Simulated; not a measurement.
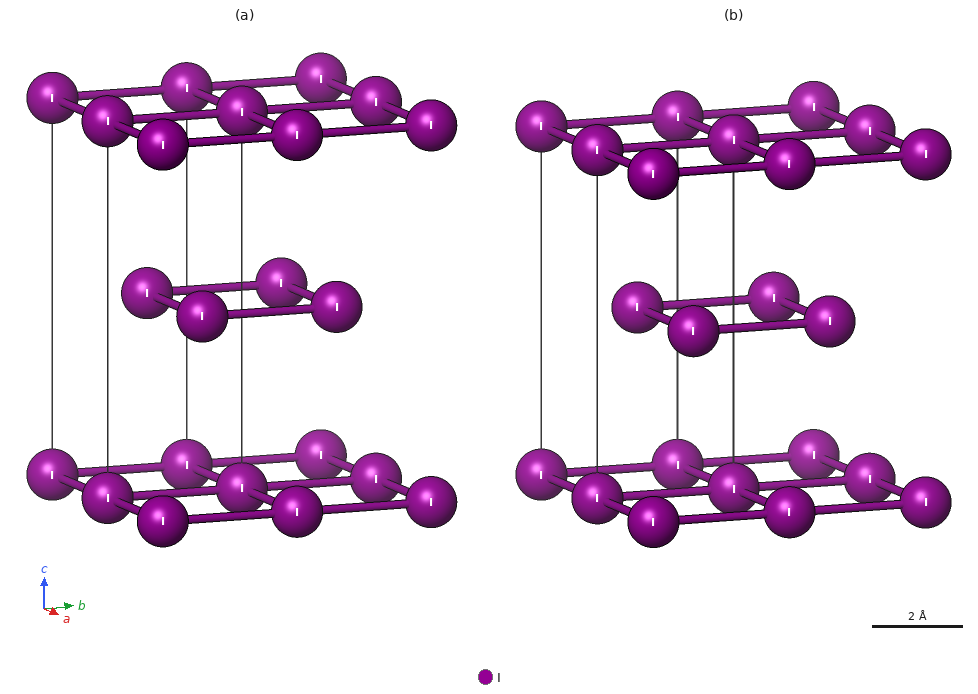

Left: a symmetric starting cell of I. Right: the same structure after one change, at the same scale. Style: ball-and-stick. Shown: the conventional cell (2 times the calculation's cell), repeated 2 × 2 × 1 with one cell outlined, slightly off an axis. Lengths and directions refer to the drawn axes.

Method: DFT PBEsol, scalar-relativistic, plane waves, PAW. Set-up: plane-wave cutoff 420 eV; k-point mesh 18 × 18 × 18; occupations gaussian; smearing width 0.1 eV; no spin polarisation.

What was changed?

Answer. The cell is strained by −7.6 % along c and +1.4 % across it (volume −4.9 %), the atoms keeping their fractional coordinates. No relaxation follows. The starting cell wasn't computed here and needn't be at equilibrium, so the pressure needn't be due to the change alone.

How do the computed properties respond?

Answer. The pressure is −2.4 GPa (not all of it need come from the change, since the unchanged cell can be under pressure at this level too). The principal stresses (compression positive) are −0.4 GPa along c and −3.4 GPa across it. All forces vanish by symmetry. Near-neighbour distances before and after: I–I 3.235 → 3.281 Å. The space group stays I4/mmm (No. 139).

Limits of the set-up: an odd number of electrons was run without spin polarisation, which fails if the electron would localise.

Run time: the PBEsol single point behind this took 28 s (wall time) on one thread (processor not recorded). Command: `dft run input.yaml --threads 1 --pin off --max-ram 1331MiB --backend cpu --events-out ev --progress --plain --runs-dir out`. The program was a development build.
